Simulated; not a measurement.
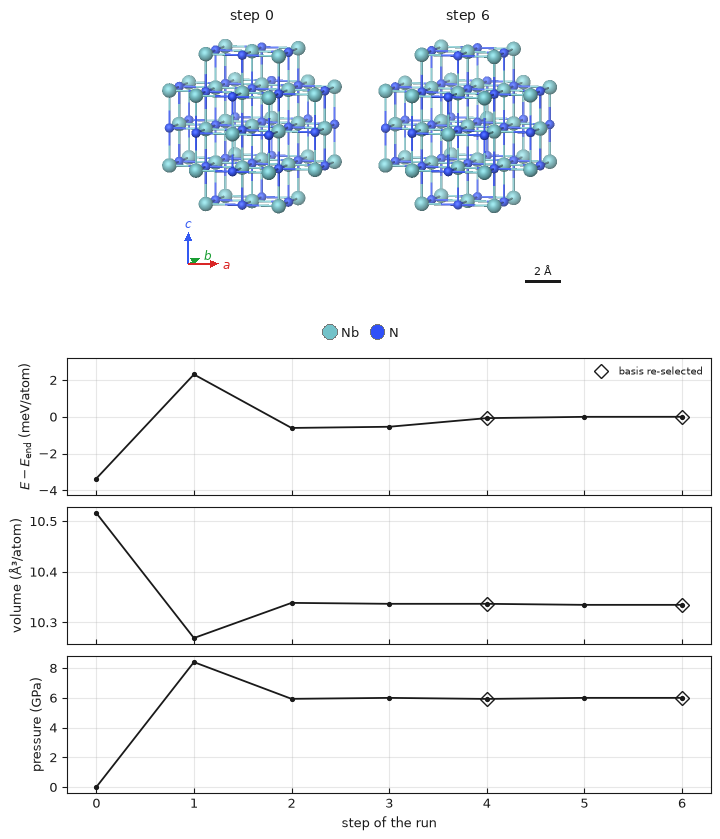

First and last geometry of a relaxation of a crystal of NbN (set up in Fm-3m), with the history of the run. Style: ball-and-stick. Shown: the conventional cell (4 times the calculation's cell), slightly off an axis. Lengths and directions refer to the drawn axes.

Case: relaxed at 6 GPa.

Method: DFT PBEsol, scalar-relativistic, plane waves, PAW.

The input:
```yaml
crystal:
  lattice:
    - [0.0, 2.1908865822, 2.1908865822]
    - [2.1908865822, 0.0, 2.1908865822]
    - [2.1908865822, 2.1908865822, 0.0]
  atoms:
    - { symbol: Nb, position: [0.5, 0.5, 0.5] }
    - { symbol: "N", position: [0.0, 0.0, 0.0] }
basis:
  ecutwfc: 420
kpoints:
  mp_grid: { grid: [16, 16, 16] }
hamiltonian:
  xc: pbesol
scf:
  occupations: { method: fermi_dirac, width: 0.15 }
output:
  forces: true
  stress: true
  eigenvalues: true
relax:
  adjacent_minimum: "off"
  f_tol: 0.001
  max_steps: 60
  cell: { stress_tol: 0.02, p_target: 6.0 }
```

Run as
```bash
dft run input.yaml --threads 1 --pin off --max-ram 3072MiB --backend cpu --events-out ev --progress --plain --runs-dir out
```

**What do the curves and the structures tell?**

It converged. The atoms keep their places relative to the cell (all moves are under 0.005 Å). Cell: a = b = c 4.382 → 4.356 Å (−0.6 %). Volume −1.7 %. Some distances before and after: Nb1–Nb1 3.098 → 3.080 Å, Nb1–N2 2.191 → 2.178 Å. The space group stays Fm-3m (No. 225). Over 4 accepted moves (6 points after the start) the energy rises by 3.4 meV per atom. With the target pressure of 6 GPa, the enthalpy E + pV changes by −3.4 meV per atom. All forces vanish by symmetry, so only the cell relaxes. Pressure: 0.00 GPa at the start and 6.00 GPa at the end. The SCF was repeated twice at an unchanged geometry on a basis and grid sized afresh for the cell, which shifted the energy by 0.5 meV per atom at most. Cost: 9.1 s on 1 thread of AMD EPYC 9R45 96-Core Processor (Zen 5) (shared host), peak memory 0.44 GiB.

```tsv
step	E − E(0), meV/atom	pressure, GPa	volume, Å³/atom	note
0	0.00	0.00	10.516	
1	5.66	8.40	10.269	
2	2.75	5.93	10.339	
3	2.82	6.00	10.337	
4	3.29	5.93	10.337	same geometry, new basis
5	3.36	6.00	10.335	
6	3.36	6.00	10.335	same geometry, new basis
```
